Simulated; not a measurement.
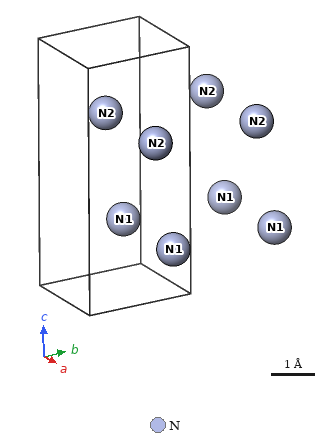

*The input geometry (ball-and-stick view of the cell of the calculation, repeated 2 × 2 × 1, seen slightly off an axis; atoms are numbered from 1 in the order of the input). An atom can appear more than once, as a periodic image.*

**Field-gradient calculation, with input and output: N**

System: N (P-1, 2 atoms in the cell).
Method: DFT, PBE, PAW with the program's default frozen-core files, scalar-relativistic, no spin polarisation.

The structure derives from an entry of the Crystallography Open Database. It belongs to a series of runs on one base structure; here: equal xy, yz and zx shear strains of -2 %, PAW files. Figures and captions count atoms from 1; the log counts them from 0 in places.

What the program printed:
```
Engine: dft, aarch64-unknown-linux-gnu
Pseudopotentials: kind: paw
Pseudopotential: N, paw, valence charge 5, recommended cutoff 420 eV (normal), N.paw
Functional definition: PBE
  parameter kappa = 0.804
  parameter beta = 0.06672455060314922
  exchange = pbe_x(kappa = kappa, mu = beta*pi^2/3)
  correlation = pbe_c(beta = beta)
Crystal: 2 atoms, lattice volume = 67.157 Å³
Basis set: ecut = 420 eV, 1299 PW (Γ), exchange–correlation on 50×50×80 points (8 copies of the dense FFT grid, shifted against one another)
Bands: 9, of which v1, the nominal top of the filled ones, is band 5 counted from 1 (4 counted from 0)
Symmetry: 2 space group operations
Space group: P-1 (ITA 2), of the structure as read, at distance tolerance 4.1e-5 Å
k-points: 252 of 500
Non-local potential: N, projectors of the file, l = 0: 2, l = 1: 2, l = 2: 1
PAW form: soft (Blöchl's): semilocal exchange-correlation on the pseudo side does not see the compensation charge
PAW one-centre angular grid: N, 110 points (default); XC on 64 Gauss nodes
Initial density: superposition of atomic densities (neutral atoms: chi_scale 0, normalization atom), corrected by the library's trained network
Initial wavefunctions: pseudopotential atomic-orbital guess
Functional: x = pbe(κ = 0.804, μ = 0.2195149727645171), c = pbe(β = 0.06672455060314922)
SCF iter   1: F=—  HF=-753.112469 eV  |F-HF|=—  |Δ(HF+E_count)|=         —  Δρ=1.30e-3  dr2=7.08e-4  ethr=1.77e-3  ⟨swp⟩=4.8  Hψ=12725  notcnv=0
preconditioner: auto → LDOS  [metal: Δε(μ)=0.001 eV  Ē_g=7.464 eV  σ=0.020 eV  W_gap=0.01  n_scr=4 (ndim 8)  ℏωp=14.3 eV  f_vac=0.032  D(μ)=12.08/eV (n_scr^D=220)  β→1.0]
SCF iter   2: F=—  HF=-753.112783 eV  |F-HF|=—  |Δ(HF+E_count)|=   3.15e-4  Δρ=1.18e-3  dr2=3.93e-4  ethr=7.08e-6  ⟨swp⟩=2.1  Hψ=6082  notcnv=0
SCF iter   3: F=—  HF=-753.112763 eV  |F-HF|=—  |Δ(HF+E_count)|=   2.08e-5  Δρ=5.97e-4  dr2=1.40e-4  ethr=3.93e-6  ⟨swp⟩=1.0  Hψ=2268  notcnv=0
SCF iter   4: F=—  HF=-753.112752 eV  |F-HF|=—  |Δ(HF+E_count)|=   1.10e-5  Δρ=2.77e-4  dr2=3.34e-5  ethr=1.40e-6  ⟨swp⟩=1.0  Hψ=2268  notcnv=0
SCF iter   5: F=—  HF=-753.112715 eV  |F-HF|=—  |Δ(HF+E_count)|=   3.70e-5  Δρ=1.47e-4  dr2=5.15e-6  ethr=3.34e-7  ⟨swp⟩=2.5  Hψ=3498  notcnv=0
SCF iter   6: F=-753.112714 eV  HF=-753.112714 eV  |F-HF|=1.48e-7  |Δ(HF+E_count)|=   7.27e-7  Δρ=1.74e-5  dr2=6.95e-8  ethr=1.00e-9  ⟨swp⟩=5.5  Hψ=12244  notcnv=0
SCF 1 converged in 6 iterations: F = -753.112714 eV  dr2 = 6.95e-8
  greatest PAW one-centre occupation: 0.861 electrons in one spin orbital (limit 2), on the N atom at site 1 (counted from 0), in its partial waves of l = 0
SCF converged after 6 iterations
Free energy (F): -753.112714 eV
Harris-Foulkes:  -753.112714 eV  (|F-HF|=1.48e-7)
Internal energy: -753.097367 eV  (E = F + TS)
E sigma→0 (E₀):  -753.105041 eV
Entropy (-TS):   -0.015347 eV (-7.674 meV/atom)
Fermi energy:    -4.208316 eV
--- Per-component energies (eV) ---
  E_band       = -91.225088
  E_kinetic    = 226.433318
  E_local      = -547.050526  (includes V_loc(G=0)·N_el)
  E_nonlocal   = 96.206026
  E_hartree    = 150.009034
  E_xc         = -106.519062
  E_vxc        = -134.011793  (∫ρ·V_xc dr)
  E_paw        = -249.923162  (= ΣΔE_a)
  E_vpaw       = -32.819044  (= ΣTr[D̂ρ^β])
  E_aug_tail   = 0.000143  (compensation charges beyond the density's cutoff)
  E_ewald      = -322.253140
  E_smearing   = -0.015347  (= −TS)
  E_closure    = -0.000000  (closes the sum)
  Σ components = -753.112714   (vs F -753.112714, Δ=0.00e0)
--- Forces (eV/Å), atoms counted from 1 ---
  atom   1  N     -0.01709838    -0.00039781    -0.00191427
  atom   2  N      0.01709838     0.00039781     0.00191427
  max |Σ_I F_I| component: 0.00e0 eV/Å
--- Stress (GPa, compression-positive) ---
       -7.209606      -0.273487      -0.201421
       -0.273487      -7.200421      -0.200545
       -0.201420      -0.200544      -7.236888
  P = ⅓ Tr σ = -7.2156 GPa (-72.156 kbar)
--- PAW observables at the nuclei: V_zz in 10²¹ V/m², potentials from the cell's mean, atoms counted from 1 ---
  atom   1  N  V_zz =    +0.147822   η = 0.3318   by run symmetry: allowed
            electrostatic potential = -500.334655 V   contact ρ = 1427.818357 e/Å³
  atom   2  N  V_zz =    +0.147822   η = 0.3318   by run symmetry: allowed
            electrostatic potential = -500.334655 V   contact ρ = 1427.818357 e/Å³
--- Band table (eV; the first three rows and the last of 252) ---
  k-point 0: bands = ["-16.1701", "-15.8455", "-5.1368", "-3.9387", "-3.9137", "-3.8052", "-3.7933", "-3.7687", "2.8542"]
  k-point 1: bands = ["-16.1407", "-15.8781", "-5.0232", "-3.9335", "-3.9252", "-3.9015", "-3.8176", "-3.7946", "3.1072"]
  k-point 2: bands = ["-16.0621", "-15.9619", "-4.7139", "-4.3009", "-3.8945", "-3.8719", "-3.8482", "-3.8267", "3.7797"]
  k-point 251: bands = ["-15.8280", "-15.7946", "-5.0772", "-4.9869", "-4.1582", "-4.0771", "-4.0260", "-3.9924", "6.5506"]
```

File rho_z.tsv:
```
# z_ang	rho[e/angstrom^3]
# format = dft-planar-average/11
# lattice	3.629001650	-0.036290017	-0.036290017
# lattice	-1.845928901	3.160952627	-0.013283068
# lattice	-0.058900000	-0.058900000	5.890000000
# sites	2
# site	7	-0.035677051	2.080480079	1.451547949
# site	7	1.759849800	0.985282531	4.388878966
0.000000	1.695929e-2
0.147265	1.872040e-2
0.294529	2.455986e-2
0.441794	3.620182e-2
0.589059	5.693700e-2
0.736324	9.210970e-2
0.883588	1.479558e-1
1.030853	2.261189e-1
1.178118	3.103749e-1
1.325383	3.713723e-1
1.472647	3.924367e-1
1.619912	3.713871e-1
1.767177	3.103933e-1
1.914441	2.261325e-1
2.061706	1.479622e-1
2.208971	9.210947e-2
2.356236	5.693194e-2
2.503500	3.619376e-2
2.650765	2.455009e-2
2.798030	1.870971e-2
2.945294	1.694830e-2
3.092559	1.870971e-2
3.239824	2.455009e-2
3.387089	3.619376e-2
3.534353	5.693194e-2
3.681618	9.210947e-2
3.828883	1.479622e-1
3.976148	2.261325e-1
4.123412	3.103933e-1
4.270677	3.713871e-1
4.417942	3.924367e-1
4.565206	3.713723e-1
4.712471	3.103749e-1
4.859736	2.261189e-1
5.007001	1.479558e-1
5.154265	9.210970e-2
5.301530	5.693700e-2
5.448795	3.620182e-2
5.596060	2.455986e-2
5.743324	1.872040e-2
```

File v_z.tsv:
```
# z_ang	v_es[eV]	v_tot[eV]
# format = dft-planar-average/11
# xc	pbe
# density_cutoff_ev	1680
# datasets	N=:simpson_from_first_knot:soft
# lattice	3.629001650	-0.036290017	-0.036290017
# lattice	-1.845928901	3.160952627	-0.013283068
# lattice	-0.058900000	-0.058900000	5.890000000
# sites	2
# site	7	-0.035677051	2.080480079	1.451547949
# site	7	1.759849800	0.985282531	4.388878966
0.000000	3.146878e0	-6.311446e-1
0.147265	3.112865e0	-7.700429e-1
0.294529	3.004773e0	-1.179977e0
0.441794	2.796709e0	-1.867216e0
0.589059	2.457018e0	-2.788086e0
0.736324	1.873685e0	-4.031739e0
0.883588	6.715304e-1	-5.964652e0
1.030853	-1.102315e0	-8.423195e0
1.178118	-2.950069e0	-1.080731e1
1.325383	-4.331409e0	-1.252381e1
1.472647	-4.834444e0	-1.314096e1
1.619912	-4.331360e0	-1.252388e1
1.767177	-2.950024e0	-1.080741e1
1.914441	-1.102344e0	-8.423365e0
2.061706	6.713743e-1	-5.965067e0
2.208971	1.873377e0	-4.032414e0
2.356236	2.456558e0	-2.788892e0
2.503500	2.796117e0	-1.867689e0
2.650765	3.004080e0	-1.180443e0
2.798030	3.112109e0	-7.713830e-1
2.945294	3.146100e0	-6.330057e-1
3.092559	3.112109e0	-7.713830e-1
3.239824	3.004080e0	-1.180443e0
3.387089	2.796117e0	-1.867689e0
3.534353	2.456558e0	-2.788892e0
3.681618	1.873377e0	-4.032414e0
3.828883	6.713743e-1	-5.965067e0
3.976148	-1.102344e0	-8.423365e0
4.123412	-2.950024e0	-1.080741e1
4.270677	-4.331360e0	-1.252388e1
4.417942	-4.834444e0	-1.314096e1
4.565206	-4.331409e0	-1.252381e1
4.712471	-2.950069e0	-1.080731e1
4.859736	-1.102315e0	-8.423195e0
5.007001	6.715304e-1	-5.964652e0
5.154265	1.873685e0	-4.031739e0
5.301530	2.457018e0	-2.788086e0
5.448795	2.796709e0	-1.867216e0
5.596060	3.004773e0	-1.179977e0
5.743324	3.112865e0	-7.700429e-1
```

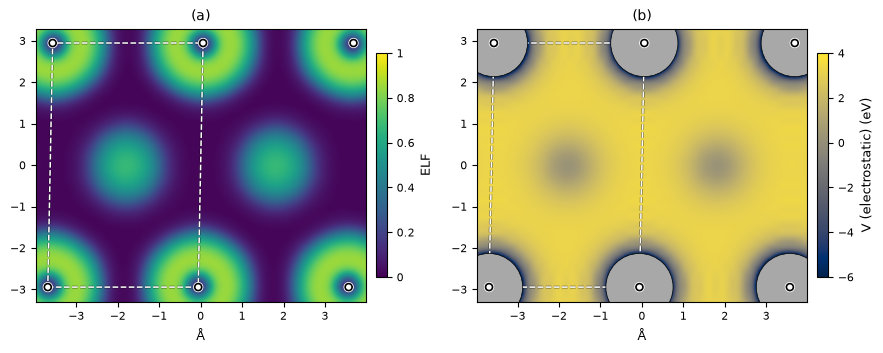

*(a) ELF; (b) electrostatic potential (local pseudopotential plus Hartree) felt by an electron on the (100) plane of the conventional cell. Circles mark the nuclei in the plane (N). Grey discs, where drawn, cover atomic cores.*

Atoms in the plane: N. Outside the cores the potential energy rises away from the atoms and is highest about 2.1 Å from the nearest atoms; outside the discs it spans about 9 eV, and its zero is arbitrary. The plotted fields are those of the smooth pseudo-waves, so they aren't physical inside the PAW spheres.

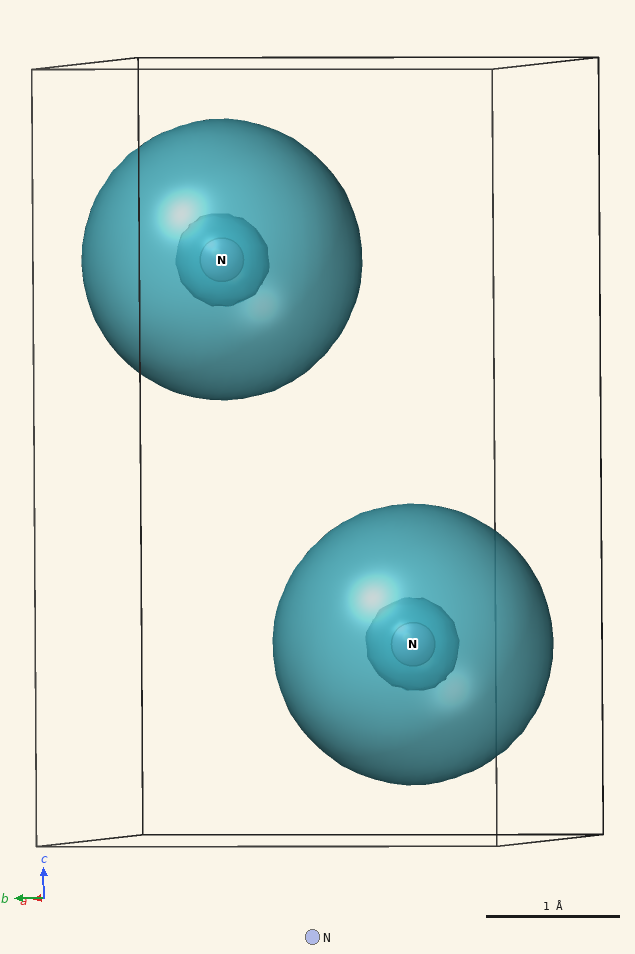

*Isosurface of the electron localisation function at 0.65 (cyan), seen at an oblique angle. Only the valence region is drawn (cores and ρ < 0.01 e/Å³ removed). Sticks mark near contacts. The outline is the cell set on symmetry axes.*

The run was set up as follows.

The input:
```yaml
crystal:
  lattice:
    - [3.6290016496, -0.0362900165, -0.0362900165]
    - [-1.845928901, 3.1609526272, -0.0132830679]
    - [-0.0589, -0.0589, 5.89]
  atoms:
    - { symbol: "N", position: [0.3333333333, 0.6666666667, 0.25] }
    - { symbol: "N", position: [0.6666666667, 0.3333333333, 0.75] }
kpoints:
  mp_grid: { grid: [10, 10, 5] }
scf:
  occupations: { method: fermi_dirac, width: 0.02 }
hamiltonian:
  xc: pbe
  pseudopotentials: { kind: paw }
output:
  forces: true
  stress: true
  eigenvalues: true
  efg: { contact_densities: true }
  write_density: true
  write_potential: true
  elf: true
  volumetric_format: npy
```

Launched with:
```bash
dft run input.yaml --threads 1 --pin off --max-ram 2048MiB --backend cpu --events-out ev --progress --plain --runs-dir out
```

Results in brief:

| quantity | value |
| --- | --- |
| outcome | converged |
| space group (tolerance 0.01 Å) | P-1 (2) |
| electrons treated | 10 |
| free energy | −753.1127 eV |
| Fermi energy | −4.208 eV |
| pressure | −7.22 GPa |
| field gradient V_zz (10²¹ V/m²) | N 0.15, N 0.15 |
| largest force (length of the vector) | 0.017 eV/Å |
| hardware | 1 thread of Arm Neoverse V1, 112 GiB of memory available, shared host |
| wall time | 12 s |
| peak memory | 0.41 GiB |

Remarks:

The cell is under a tension of 7.2 GPa at this level, so it is not at its volume of zero pressure.
